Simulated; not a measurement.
System: LaCI.

Space group C2/m. The cell comes from a database of computed structures, not from a measurement.

```
La C I
1.0
     7.64043    0.00000    0.00000
     0.00000    4.20283    0.00000
    -0.67703    0.00000   10.83587
La C I
4 4 4
Direct
  0.64395 0.50000 0.13902
  0.14395 0.00000 0.13902
  0.85605 0.00000 0.86098
  0.35605 0.50000 0.86098
  0.92659 0.50000 0.02948
  0.42659 0.00000 0.02948
  0.57341 0.00000 0.97052
  0.07341 0.50000 0.97052
  0.67559 0.50000 0.65906
  0.17559 0.00000 0.65906
  0.82441 0.00000 0.34094
  0.32441 0.50000 0.34094
```

All numbers below come from DFT PBE, scalar-relativistic, plane waves, PAW.

**Predict the deformation density (crystal less neutral atoms): where will charge gather?**

C–C (1.33 Å): Δρ is +0.74 e/Å³ at the midpoint, where it peaks: a build-up of bond charge.
C–La (2.53 Å): Δρ is +0.05 e/Å³ at the midpoint (close to a masked core, so read it with care).
I–La (3.28 Å): Δρ is +0.03 e/Å³ at the midpoint.
Over the whole cell, outside the masked cores, the largest gain lies in the shortest C–C contact, between the masked cores, and the largest loss lies at the edge of the masked core of C.
The rearranged charge, half the integral of |Δρ|, is about 0.20 e an atom.

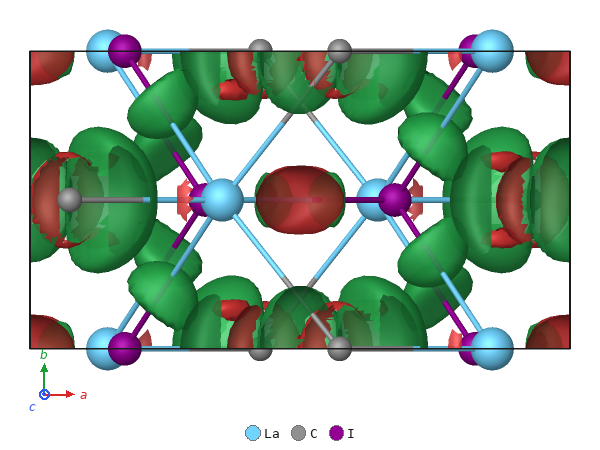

Computed deformation density: green surfaces at +0.03 and red ones at −0.03 e/Å³, in the conventional cell seen along the c axis (the regions close to the nuclei are left out).

Cores are masked to 1.0 Å (La), 0.6 Å (C) and 0.9 Å (I).

In a PAW calculation such maps are meaningful between the atoms, not at the nuclei.

The run behind this (6 atoms in its input) took 80 s (wall time) on 2 threads of Arm Neoverse N1, with a peak memory of 0.69 GiB. Command: `dft run input.yaml --threads 2 --pin off --max-ram 4096MiB --backend cpu --events-out ev --progress --plain --runs-dir out`. The host was shared, and the program was a development build.
